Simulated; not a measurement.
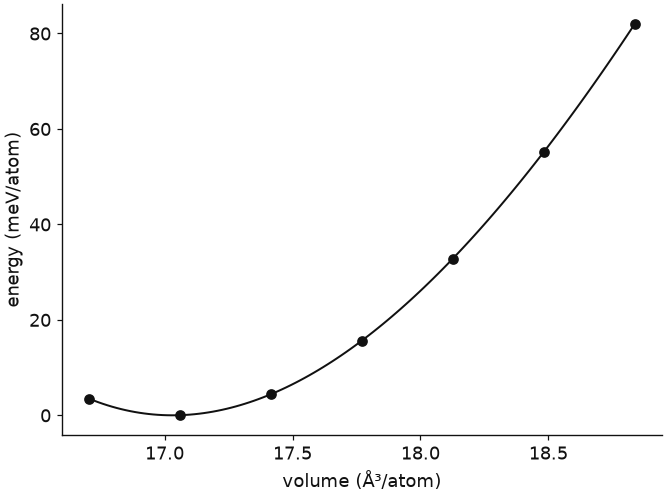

The picture above shows the energy against volume for Au, space group P6_3/mmc (No. 194).

The given structure:
```
Au
1.0
     2.90000    0.00000    0.00000
    -1.45000    2.51147    0.00000
     0.00000    0.00000    4.88000
Au
2
Direct
  0.66667 0.33333 0.25000
  0.33333 0.66667 0.75000
```

How it was computed, with an electronic-structure code: all-electron LAPW DFT, no spin polarisation; energies at scaled volumes of the given cell, shape and fractions fixed, counted from the fit's minimum, third-order Birch-Murnaghan fit. Level: PBEsol.

k mesh 11×11×6; occupations Fermi–Dirac; smearing width 0.05 eV; potentials all electron LAPW, scalar relativistic; program settings basis error eV/atom 0.0005.

From this curve and the settings, what does the calculation give for the pressure at the same points?

The pressure falls from 3.50 GPa at volume 16.70 Å³/atom to −12.99 GPa at 18.84 Å³/atom, and changes sign near 17.03 Å³/atom.

```csv
volume (Å³/atom),pressure (GPa)
16.70,3.50
17.06,-0.29
17.42,-3.59
17.77,-6.46
18.13,-8.96
18.48,-11.12
18.84,-12.99
```

Keep in mind: spin-orbit coupling left out, heavy elements; shape and atomic fractions are frozen while scaling, which makes layered, chain and framework solids too stiff.

Run time: the PBEsol equation of state behind this (2 atoms in its input) took 4.2 min of wall time on one thread of Arm Neoverse V1. The host was shared, so the time is rough. The program was a development build.
